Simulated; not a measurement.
Start from this file.

```cif
data_structure
_symmetry_space_group_name_H-M 'P 1'
_symmetry_Int_Tables_number 1
_cell_length_a 3.0900
_cell_length_b 3.0900
_cell_length_c 10.0540
_cell_angle_alpha 90.000
_cell_angle_beta 90.000
_cell_angle_gamma 90.000
_cell_volume 96.00
loop_
_atom_site_label
_atom_site_type_symbol
_atom_site_fract_x
_atom_site_fract_y
_atom_site_fract_z
_atom_site_occupancy
Ti1 Ti 0.00000 0.00000 0.34000 1
Ti2 Ti 0.50000 0.50000 0.16000 1
Pd1 Pd 0.00000 0.00000 0.00000 1
Ti3 Ti 0.50000 0.50000 0.84000 1
Ti4 Ti 0.00000 0.00000 0.66000 1
Pd2 Pd 0.50000 0.50000 0.50000 1
```

Characterise the structure given above.

Its composition is Ti₂Pd. It belongs to space group I4/mmm (No. 139) and has a body-centred tetragonal lattice. The cell comprises 2 formula units: 4 Ti, 2 Pd. Counting contacts within bonding distance, the coordination numbers are Ti 12 and Pd 12. Some metal-metal contacts may not be counted.

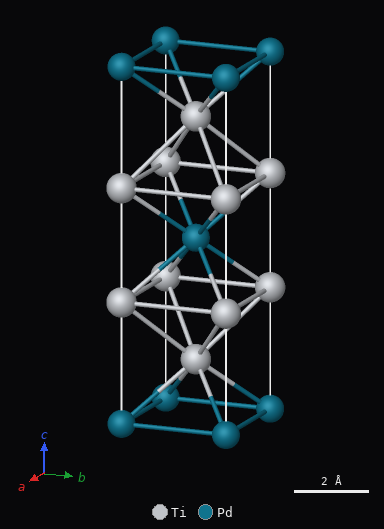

The image is a ball-and-stick drawing of a crystal, viewed slightly off an axis. Atoms at the boundary of the conventional unit cell (the box) are drawn once for each face, edge or corner they touch.

Origin of the cell: a structure as deposited in the Crystallography Open Database. Earlier steps of the study may have refined or changed the cell and positions. It was set up as input for a calculation with the program.

The PBE single point behind this (3 atoms in its input) was stopped at its time limit after 55 s of wall time on one thread (processor not recorded). Launch command: `dft run input.yaml --threads 1 --pin off --max-ram 1331MiB --backend cpu --events-out ev --progress --plain --runs-dir out`. The program was a development build.
